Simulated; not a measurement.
**WN: what changed settings do**

The task: vary one input for WN at random, run each variation, and where one fails, undo its changes one group at a time.

Method: DFT PBE, scalar-relativistic, plane waves, PAW for the reference; the trials change it, as their inputs show.

7 further runs of the same task are left out: 4 that didn't finish, 3 set aside as unsound or not needed.

**1. The system as given**

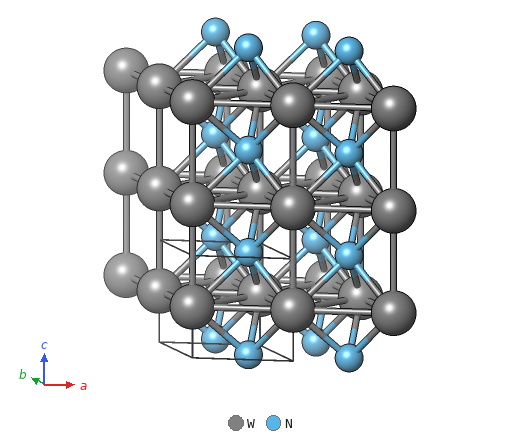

Start, viewed slightly off an axis; tungsten grey, nitrogen blue. 2×2×3 cells are drawn. Atoms on the faces are drawn again on the opposite ones.

Structure file:

```cif
data_structure
_symmetry_space_group_name_H-M 'P-6m2'
_symmetry_Int_Tables_number 187
_cell_length_a 2.8760
_cell_length_b 2.8760
_cell_length_c 2.9080
_cell_angle_alpha 90.000
_cell_angle_beta 90.000
_cell_angle_gamma 120.000
_cell_volume 20.83
loop_
_atom_site_label
_atom_site_type_symbol
_atom_site_symmetry_multiplicity
_atom_site_Wyckoff_symbol
_atom_site_fract_x
_atom_site_fract_y
_atom_site_fract_z
_atom_site_occupancy
W1 W 1 b 0.00000 0.00000 0.50000 1
N1 N 1 e 0.66667 0.33333 0.00000 1
```

Source of the structure: the Materials Project (structure only). It is taken as it stands there.

**2. The reference input**

Contents of input.yaml:

```yaml
crystal:
  lattice:
    - [2.8760344277, 0.0, 0.0]
    - [-1.4380172138, 2.4907188765, 0.0]
    - [0.0, 0.0, 2.908033]
  atoms:
    - { symbol: W, position: [0.0, 0.0, 0.5] }
    - { symbol: "N", position: [0.66666667, 0.33333333, 0.0] }
basis:
  ecutwfc: 420
kpoints:
  mp_grid: { grid: [6, 6, 6] }
hamiltonian:
  xc: pbe
scf:
  occupations: { method: gaussian, width: 0.1 }
output:
  forces: true
  stress: true
  eigenvalues: true
```

It was run beforehand and gave: -5384.4648 eV/atom at zero smearing, pressure -2.33 GPa, largest force 0.000 eV/Å, no gap on the mesh, in 6 SCF cycles and 2.3 s.

Settings here are deliberately varied, not converged. Energies are extrapolated to zero smearing. Many trials also carry a cap on SCF cycles, which stays when other changes are undone.

**3. Trial 1**

Contents of input.yaml:

```yaml
crystal:
  lattice:
    - [2.6609444462, 0.0, 0.0]
    - [-1.3304722231, 2.3044454885, 0.0]
    - [0.0, 0.0, 2.6905499414]
  atoms:
    - { symbol: W, position: [0.0, 0.0, 0.5] }
    - { symbol: "N", position: [0.6666666667, 0.3333333333, 0.0] }
basis:
  ecutwfc: 610
kpoints:
  mp_grid: { kspacing: 1.1 }
hamiltonian:
  xc: pbe
scf:
  occupations: { method: gaussian, width: 0.1 }
  lower_state_search: "off"
output:
  forces: true
  stress: true
  eigenvalues: true
relax:
  adjacent_minimum: "off"
  f_tol: 0.04
  max_steps: 30
```

Launch:

```sh
$ dft run input.yaml --threads 1 --pin off --max-ram 1331MiB --backend cpu --events-out ev --progress --plain --runs-dir out
```

What it wrote, shortened:

```text
Warning: output.stress: scf.convergence.dr2_threshold = 1e-7 eV (the SCF's general default) is looser than the 2e-10 eV advised for a printed stress (1e-10 eV for each atom of the cell: 2). What an SCF threshold leaves in a stress goes as its square root, and in the free energy as the [...]
Warning: RAYON_NUM_THREADS=1 ignored (pool sized by the plan → 1); use --threads N
[...]
Pseudopotentials: kind: paw
Pseudopotential: W, paw, valence charge 14, recommended cutoff 420 eV (normal), W.paw
Pseudopotential: N, paw, valence charge 5, recommended cutoff 420 eV (normal), N.paw
Functional definition: PBE
[...]
Crystal: 2 atoms, lattice volume = 16.498 Å³
Basis set: ecut = 610 eV, 563 PW (Γ), exchange–correlation on 48×48×48 points (8 copies of the dense FFT grid, shifted against one another)
Bands: 14, of which v1, the nominal top of the filled ones, is band 10 counted from 1 (9 counted from 0)
Symmetry: 12 space group operations
Space group: P-6m2 (ITA 187), of the structure as read, at distance tolerance 2.5e-5 Å
k-points: 6 of 27 (time reversal used)
[...]
SCF iter   1: F=—  HF=-10766.795749 eV  |F-HF|=—  |Δ(HF+E_count)|=         —  Δρ=2.13e-2  dr2=6.93e-2  ethr=1.77e-3  ⟨swp⟩=5.5  Hψ=466  notcnv=0
[...]
SCF iter   6: F=-10766.774102 eV  HF=-10766.774102 eV  |F-HF|=3.35e-10  |Δ(HF+E_count)|=   6.19e-8  Δρ=4.82e-6  dr2=9.45e-10  ethr=5.26e-10  ⟨swp⟩=7.0  Hψ=385  notcnv=0
[...]
relax step   1: F+E_penalty+E_count = -10766.77410214 eV  Δ(F+E_penalty+E_count) = +0.000e0 eV  max|allowed force component| = 1.388e-16 eV/Å  Δτ_max = 0.0000 Å  (6 SCF iters, accepted)
SCF converged after 6 iterations
Free energy (F): -10766.774102 eV
[...]
E sigma→0 (E₀):  -10766.762508 eV
Entropy (-TS):   -0.023188 eV (-11.594 meV/atom)
Fermi energy:    29.929432 eV
[...]
--- Forces (eV/Å), atoms counted from 1 ---
  atom   1  W     -0.00000000     0.00000000     0.00000000
  atom   2  N      0.00000000     0.00000000     0.00000000
[...]
--- Stress (GPa, compression-positive) ---
      149.391635       0.000000       0.000000
        0.000000     149.391635       0.000000
        0.000000       0.000000     156.119729
  P = ⅓ Tr σ = 151.6343 GPa (1516.343 kbar)
--- Band table (eV; the first three rows and the last of 6) ---
  k-point 0: bands = ["-46.8046", "-11.0219", "-10.3724", "-10.3724", "7.3569", "20.8757", "21.4502", "21.4502", "23.8609", "31.1244", "31.1244", "31.2072", "31.2072", "31.5496"]
[...]
--- Relaxed structure (1 steps of the walk, 1 accepted, 0 SCFs on fresh bases) ---
  F+E_penalty+E_count = -10766.77410214 eV   max|allowed force component| = 1.388e-16 eV/Å
  atoms:
    - { symbol: W, position: [-3.700743415524895e-17, 0.0, 0.5000000000000001] }
    - { symbol: N, position: [0.6666666666666667, 0.33333333333333337, 0.0] }
```

Wall time 1.5 s (1 thread of an x86-64 CPU, shared host); peak memory 0.29 GiB.

The relaxation ends after 1 steps and 6 SCF iterations, 0.00 meV per atom under its start, at 8.25 Å³/atom: energy 1.08 eV per atom above the reference, pressure 152 GPa, no gap on the mesh.

**4. Trial 2**

Contents of input.yaml:

```yaml
crystal:
  lattice:
    - [2.8760344277, 0.0, 0.0]
    - [-1.4380172138, 2.4907188765, 0.0]
    - [0.0, 0.0, 2.908033]
  atoms:
    - { symbol: W, position: [0.529, 0.83, 0.503] }
    - { symbol: "N", position: [1.1956666667, 1.1633333333, 0.003] }
basis:
  ecutwfc: 420
  xc_grid: 2
kpoints:
  mp_grid: { grid: [6, 5, 4] }
hamiltonian:
  xc: pbe
  hubbard: { sites: [{ species: W, l: d, u_eff: 3.9 }] }
  dispersion: d3bj
scf:
  occupations: { method: gaussian, width: 0.1 }
  n_extra_bands: 0
  max_iter: 99
output:
  forces: true
  stress: true
  eigenvalues: true
```

Launch:

```sh
$ dft run input.yaml --threads 1 --pin off --max-ram 1331MiB --backend cpu --events-out ev --progress --plain --runs-dir out
```

What it wrote:

```text
Error: inconsistent input (scf.n_extra_bands, scf.occupations.method): n_bands = 10 leaves no empty band above the 10 bands per channel that the deck's 19 electrons occupy, and the occupations search for the Fermi level (a smearing at a finite width, or tetrahedra): a level found among occupied bands alone can fill a metal as an insulator; raise scf.n_extra_bands until at least 11 bands are solved (omitted, it auto-derives to 14) (see scf.n_extra_bands in the input reference)
```

Wall time 0.32 s (1 thread, shared host); peak memory 0.09 GiB.

The program refuses the input.

**5. Trial 2, with the band count set back**

input.yaml: that of step 4 with these lines changed.

```diff
@@ -19,3 +19,2 @@
   occupations: { method: gaussian, width: 0.1 }
-  n_extra_bands: 0
   max_iter: 99
```

Launch:

```sh
$ dft run input.yaml --threads 1 --pin off --max-ram 1331MiB --backend cpu --events-out ev --progress --plain --runs-dir out
```

What it wrote, shortened:

```text
Warning: crystal.symmetry: narrowed to the stabiliser of the k-point mesh — unitary ops 12 → 2; excluded 10 operations that carry a point of the 6×5×4 mesh (shift [0, 0, 0]) off the mesh (the run samples exactly the mesh kpoints.mp_grid names, as under crystal.symmetry.detect: false, and [...]
Warning: RAYON_NUM_THREADS=1 ignored (pool sized by the plan → 1); use --threads N
W: projections on atomic orbitals take those of the free atom [Kr 4d10 4f14] 5s2 5p6 5d4 6s2, of charge +0.00 (hamiltonian.pseudopotentials.projection_atoms); the dataset's partial waves leave at most 6.5e-5 of an orbital's norm unspanned inside its sphere
N: projections on atomic orbitals take those of the free atom [He] 2s2 2p3, of charge +0.00 (hamiltonian.pseudopotentials.projection_atoms); the dataset's partial waves leave at most 9.3e-9 of an orbital's norm unspanned inside its sphere
[...]
Pseudopotentials: kind: paw
Pseudopotential: W, paw, valence charge 14, recommended cutoff 420 eV (normal), W.paw
[...]
Symmetry: 2 space group operations
k-points: 48 of 120 (time reversal used)
[...]
SCF iter   1: F=—  HF=-10765.493508 eV  |F-HF|=—  |Δ(HF+E_count)|=         —  Δρ=9.65e-2  dr2=2.16e0  ethr=3.10e-3  ⟨swp⟩=5.0  Hψ=3115  notcnv=0
[...]
SCF iter   8: F=-10765.241544 eV  HF=-10765.241544 eV  |F-HF|=2.59e-9  |Δ(HF+E_count)|=   6.39e-8  Δρ=5.99e-6  dr2=6.94e-9  ethr=5.26e-10  ⟨swp⟩=7.4  Hψ=2772  notcnv=0
[...]
SCF converged after 8 iterations
Free energy (F): -10765.241544 eV
[...]
E sigma→0 (E₀):  -10765.238985 eV
Entropy (-TS):   -0.005118 eV (-2.559 meV/atom)
Fermi energy:    22.300456 eV
[...]
--- Forces (eV/Å), atoms counted from 1 ---
  atom   1  W     -0.02752237     0.01151215     0.00000000
  atom   2  N      0.02749682    -0.01154508     0.00000000
[...]
--- Stress (GPa, compression-positive) ---
       -7.671357       1.175180       0.000000
        1.175180     -13.816376       0.000000
        0.000000       0.000000      -6.738016
  P = ⅓ Tr σ = -9.4086 GPa (-94.086 kbar)
--- Band table (eV; the first three rows and the last of 48) ---
  k-point 0: bands = ["-53.3747", "-17.7010", "-17.1273", "-17.1096", "3.1870", "16.0651", "16.4030", "16.4380", "18.0251", "23.5543", "23.9023", "23.9425", "24.2988", "24.3312"]
[...]
Occupation matrices written to <dir>
```

Wall time 7.2 s (1 thread of an x86-64 CPU, shared host); peak memory 0.31 GiB.

The run converges in 8 SCF iterations on 48 irreducible k-points: pressure -9.41 GPa, largest force 0.030 eV/Å, no gap on the mesh. It warns that the count of filled bands differs between k-points; that the mesh lowers the symmetry. Under a U the state reached may not be the lowest.

**6. Trial 3**

Contents of input.yaml:

```yaml
crystal:
  lattice:
    - [2.8760344277, 0.0, 0.0]
    - [-1.4380172138, 2.4907188765, 0.0]
    - [0.0, 0.0, 2.908033]
  atoms:
    - { symbol: W, position: [0.0, 0.0, 0.5] }
    - { symbol: "N", position: [0.6666666667, 0.3333333333, 0.0] }
basis:
  ecutwfc: "22 Ha"
kpoints:
  mp_grid: { kspacing: 1.5 }
hamiltonian:
  xc: pbe
scf:
  occupations: { method: cold, width: "0.02 Ry" }
  mixing: { ndim: 20, globalisation: backtrack }
  max_iter: 92
output:
  forces: true
  stress: true
  eigenvalues: true
  dos: { projected: true }
```

Launch:

```sh
$ dft run input.yaml --threads 1 --pin off --max-ram 1331MiB --backend cpu --events-out ev --progress --plain --runs-dir out
```

What it wrote, shortened:

```text
Warning: RAYON_NUM_THREADS=1 ignored (pool sized by the plan → 1); use --threads N
[...]
Pseudopotentials: kind: paw
Pseudopotential: W, paw, valence charge 14, recommended cutoff 420 eV (normal), W.paw
Pseudopotential: N, paw, valence charge 5, recommended cutoff 420 eV (normal), N.paw
Functional definition: PBE
[...]
Crystal: 2 atoms, lattice volume = 20.831 Å³
Basis set: ecut = 598.650497411736 eV, 671 PW (Γ), exchange–correlation on 48×48×48 points (8 copies of the dense FFT grid, shifted against one another)
Bands: 14, of which v1, the nominal top of the filled ones, is band 10 counted from 1 (9 counted from 0)
Symmetry: 12 space group operations
Space group: P-6m2 (ITA 187), of the structure as read, at distance tolerance 2.8e-5 Å
k-points: 4 of 8
[...]
SCF iter   1: F=—  HF=-10768.615166 eV  |F-HF|=—  |Δ(HF+E_count)|=         —  Δρ=3.24e-2  dr2=1.53e-1  ethr=3.10e-3  ⟨swp⟩=5.0  Hψ=266  notcnv=0
[...]
SCF converged after 6 iterations
Stability not checked: this state was not tested for a lower state beside it, because cold or Methfessel-Paxton smearing, or corrected tetrahedra, fill the levels in a way that the test cannot read (fill_not_monotonic; see scf.lower_state_search)
Free energy (F): -10768.568943 eV
[...]
E sigma→0 (E₀):  -10768.563851 eV
Entropy (-TS):   -0.015276 eV (-7.638 meV/atom)
Fermi energy:    22.964006 eV
[...]
--- Forces (eV/Å), atoms counted from 1 ---
  atom   1  W      0.00000000     0.00000000     0.00000000
  atom   2  N      0.00000000     0.00000000     0.00000000
[...]
--- Stress (GPa, compression-positive) ---
      -18.325325       0.000000       0.000000
        0.000000     -18.325325       0.000000
        0.000000       0.000000      35.708488
  P = ⅓ Tr σ = -0.3141 GPa (-3.141 kbar)
--- Band table (eV) ---
  k-point 0: bands = ["-53.3188", "-17.4596", "-17.1755", "-17.1755", "3.3652", "16.1684", "16.6038", "16.6038", "18.2890", "23.6607", "23.8148", "23.8148", "24.0897", "24.0897"]
[...]
```

Run time: 1.3 s. Hardware: 1 thread of an x86-64 CPU, shared host; peak memory 0.28 GiB.

The run converges in 6 SCF iterations on 4 irreducible k-points: energy 183 meV per atom above the reference, pressure -0.31 GPa, no gap on the mesh.

**7. Trial 4**

input.yaml: that of step 2 with these lines changed.

```diff
@@ -7,3 +7,3 @@
     - { symbol: W, position: [0.0, 0.0, 0.5] }
-    - { symbol: "N", position: [0.66666667, 0.33333333, 0.0] }
+    - { symbol: "N", position: [0.6666666667, 0.3333333333, 0.0] }
 basis:
@@ -16,2 +16,4 @@
   occupations: { method: gaussian, width: 0.1 }
+  mixing: { mixing_beta: 0.3 }
+  max_iter: 59
 output:
@@ -20 +22,3 @@
   eigenvalues: true
+magnetization:
+  spin_polarized: true
```

Launch:

```sh
$ dft run input.yaml --threads 1 --pin off --max-ram 1331MiB --backend cpu --events-out ev --progress --plain --runs-dir out
```

What it wrote:

```text
Error: YAML parse error: error: line 17 column 13: unknown field `mixing_beta`, expected one of algorithm, preconditioner, beta, beta_mag, beta_mag_transverse, tau, ndim, q_tf, eps_inf, rho_ref, vacuum_switching, restart, globalisation, spin_hold, negative_modes
  --> <input>:17:13
   |
15 | scf:
16 |   occupations: { method: gaussian, width: 0.1 }
17 |   mixing: { mixing_beta: 0.3 }
   |             ^ unknown field `mixing_beta`, expected one of algorithm, preconditioner, beta, beta_mag, beta_mag_transverse, tau, ndim, q_tf, eps_inf, rho_ref, vacuum_switching, restart, globalisation, spin_hold, negative_modes
18 |   max_iter: 59
19 | output:
   |
```

It took 0.03 s on 1 thread, shared host; peak memory 0.05 GiB.

The program refuses the input.

**8. Trial 4, without the unknown key**

input.yaml: that of step 7 with these lines changed.

```diff
@@ -16,3 +16,2 @@
   occupations: { method: gaussian, width: 0.1 }
-  mixing: { mixing_beta: 0.3 }
   max_iter: 59
```

Launch:

```sh
$ dft run input.yaml --threads 1 --pin off --max-ram 1331MiB --backend cpu --events-out ev --progress --plain --runs-dir out
```

What it wrote, shortened:

```text
Warning: RAYON_NUM_THREADS=1 ignored (pool sized by the plan → 1); use --threads N
band count auto-derived: 16 (N_el = 19.0; filled up to band 10; 14 by the electrons, moments and atoms)
[...]
Pseudopotentials: kind: paw
Pseudopotential: W, paw, valence charge 14, recommended cutoff 420 eV (normal), W.paw
Pseudopotential: N, paw, valence charge 5, recommended cutoff 420 eV (normal), N.paw
Functional definition: PBE
[...]
Crystal: 2 atoms, lattice volume = 20.831 Å³
Basis set: ecut = 420 eV, 405 PW (Γ), exchange–correlation on 40×40×40 points (8 copies of the dense FFT grid, shifted against one another)
Bands: 16, of which v1, the nominal top of the filled ones, is band 10 counted from 1 (9 counted from 0)
Symmetry: 12 space group operations
Space group: P-6m2 (ITA 187), of the structure as read, at distance tolerance 2.8e-5 Å
k-points: 28 of 216 (time reversal used)
[...]
SCF converged after 13 iterations
Magnetization: 0.0000 μB (9.5000 up, 9.5000 down)
Absolute magnetization: 0.0000 μB (∫|ρ↑−ρ↓|)
Spin contamination: 0.0000 ħ² per cell (⟨S²⟩ above its minimum at these occupations)
Per-site moments (μB) at R_I (Å): [(0.0, 0.9104348162141745), (0.0, 0.9104348162141745)]
Free energy (F): -10768.935665 eV
[...]
E sigma→0 (E₀):  -10768.929604 eV
Entropy (-TS):   -0.012122 eV (-6.061 meV/atom)
Fermi energy:    22.413455 eV
[...]
--- Forces (eV/Å), atoms counted from 1 ---
  atom   1  W      0.00000000     0.00000000     0.00000000
  atom   2  N      0.00000000    -0.00000000     0.00000000
[...]
--- Stress (GPa, compression-positive) ---
       -3.015347       0.000000       0.000000
        0.000000      -3.015347       0.000000
        0.000000       0.000000      -0.955753
  P = ⅓ Tr σ = -2.3288 GPa (-23.288 kbar)
--- Band table (eV; the first three rows and the last of 56) ---
  k-point 0 ↑: bands = ["-53.2538", "-17.5170", "-17.0522", "-17.0522", "3.1073", "16.1962", "16.4706", "16.4706", "17.9044", "23.5367", "23.8137", "23.8137", "23.9914", "23.9914", "34.1580", "37.5703"]
[...]
```

Run time: 4.2 s. Hardware: 1 thread of an x86-64 CPU, shared host; peak memory 0.3 GiB.

The run converges in 13 SCF iterations on 28 irreducible k-points: the reference's energy to 0.01 meV per atom, pressure -2.33 GPa, no gap on the mesh, cell moment 0.00 μB. It warns that no starting moments were given; that the state wasn't tested for a lower one.

**9. Trial 5**

input.yaml: that of step 2 with these lines changed.

```diff
@@ -7,5 +7,7 @@
     - { symbol: W, position: [0.0, 0.0, 0.5] }
-    - { symbol: "N", position: [0.66666667, 0.33333333, 0.0] }
+    - { symbol: "N", position: [0.6666666667, 0.3333333333, 0.0] }
+total_charge: -0.1
 basis:
   ecutwfc: 420
+  ecutrho_ratio: 8
 kpoints:
```

Launch:

```sh
$ dft run input.yaml --threads 1 --pin off --max-ram 1331MiB --backend cpu --events-out ev --progress --plain --runs-dir out
```

What it wrote, shortened:

```text
Warning: RAYON_NUM_THREADS=1 ignored (pool sized by the plan → 1); use --threads N
[...]
Pseudopotentials: kind: paw
Pseudopotential: W, paw, valence charge 14, recommended cutoff 420 eV (normal), W.paw
Pseudopotential: N, paw, valence charge 5, recommended cutoff 420 eV (normal), N.paw
Functional definition: PBE
[...]
Crystal: 2 atoms, lattice volume = 20.831 Å³
Basis set: ecut = 420 eV, 405 PW (Γ), exchange–correlation on 60×60×60 points (8 copies of the dense FFT grid, shifted against one another)
Bands: 14, of which v1, the nominal top of the filled ones, is band 10 counted from 1 (9 counted from 0)
Symmetry: 12 space group operations
Space group: P-6m2 (ITA 187), of the structure as read, at distance tolerance 2.8e-5 Å
k-points: 28 of 216 (time reversal used)
[...]
SCF iter   1: F=—  HF=-10766.694020 eV  |F-HF|=—  |Δ(HF+E_count)|=         —  Δρ=1.32e-2  dr2=2.28e-2  ethr=1.77e-3  ⟨swp⟩=5.0  Hψ=1887  notcnv=0
[...]
SCF iter   6: F=-10766.691752 eV  HF=-10766.691752 eV  |F-HF|=1.76e-9  |Δ(HF+E_count)|=   2.01e-8  Δρ=5.27e-6  dr2=4.31e-9  ethr=4.95e-10  ⟨swp⟩=5.0  Hψ=1743  notcnv=0
[...]
SCF converged after 6 iterations
Free energy (F): -10766.691752 eV
[...]
E sigma→0 (E₀):  -10766.686020 eV
Entropy (-TS):   -0.011465 eV (-5.732 meV/atom)
Fermi energy:    22.465131 eV
[...]
--- Forces (eV/Å), atoms counted from 1 ---
  atom   1  W      0.00000000     0.00000000     0.00000000
  atom   2  N     -0.00000000    -0.00000000     0.00000000
[...]
--- Stress (GPa, compression-positive) ---
       -6.148017       0.000000       0.000000
        0.000000      -6.148017       0.000000
        0.000000       0.000000      -0.638477
  P = ⅓ Tr σ = -4.3115 GPa (-43.115 kbar)
--- Band table (eV; the first three rows and the last of 28) ---
  k-point 0: bands = ["-53.1713", "-17.4463", "-16.9838", "-16.9838", "3.0818", "16.1924", "16.4623", "16.4623", "17.8968", "23.5067", "23.8416", "23.8416", "24.0015", "24.0015"]
[...]
```

Run time: 2.6 s. Hardware: 1 thread of an x86-64 CPU, shared host; peak memory 0.31 GiB.

The run converges in 6 SCF iterations on 28 irreducible k-points: pressure -4.31 GPa (with the neutralising background of the charged cell), no gap on the mesh.

[end of part 1 of 2]
